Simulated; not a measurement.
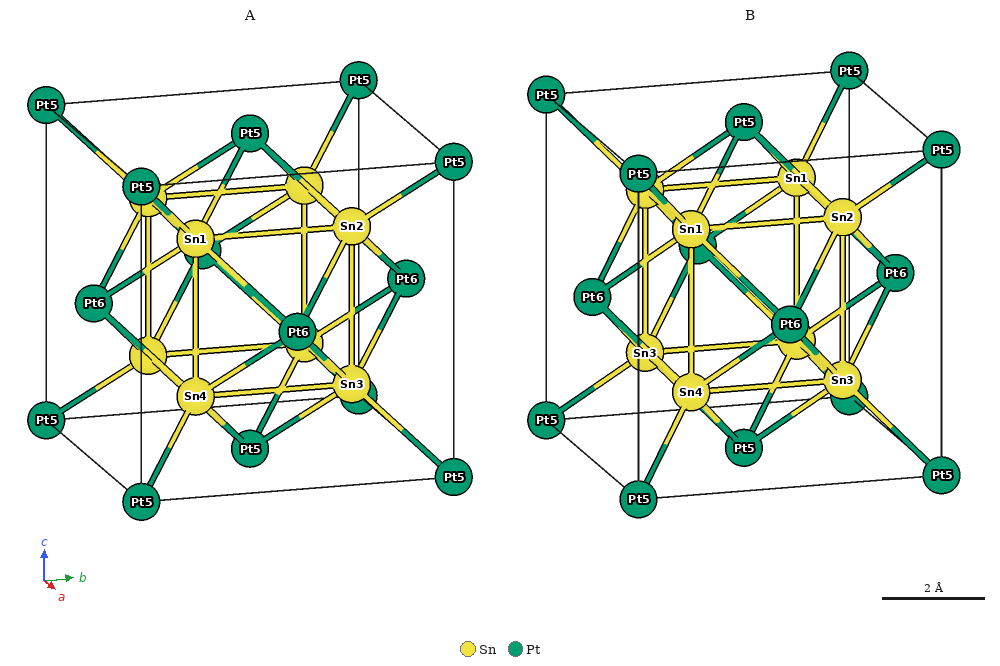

Two geometries of a crystal of Sn2Pt (set up in Fm-3m): one is the relaxed structure, the other was perturbed away from it. A ball-and-stick model of the conventional cell (2 times the calculation's cell), seen slightly off an axis. Lengths and directions refer to the drawn axes.

Computed with an electronic-structure code, DFT PBEsol, scalar-relativistic, plane waves, PAW. Settings: plane-wave cutoff 420 eV; k-point mesh 8 × 8 × 6; occupations gaussian; smearing width 0.1 eV; no spin polarisation.

Which one is perturbed?

Structure B is the perturbed one. Biaxial strain in the a–b plane, −3.0 %, is applied. The c axis and the atoms are relaxed. The volume changes by −2.8 %, with a = b 6.455 → 6.262 Å (−3.0 %), c 6.455 → 6.669 Å (+3.3 %). The atoms keep their places relative to the cell (all moves are under 0.005 Å). Near-neighbour distances before and after: Sn–Sn 3.228 → 3.131 to 3.335 Å, Pt–Sn 2.795 → 2.771 Å. The space group (tolerance 0.01 Å) goes from Fm-3m (No. 225) to I4/mmm (No. 139). It costs 18.5 meV per atom. The pressure goes from −0.1 to 3.2 GPa. The principal stresses (compression positive) are 0.0 GPa along c and 4.9 GPa across it.

Wall-clock times with 6 atoms in the input, where recorded: PBEsol single point, 36 s; PBEsol cell relaxation, 2.4 min. They ran on one thread of Arm Neoverse V1. This isn't a like-for-like benchmark. The hosts were shared with other jobs. The program was a development build.
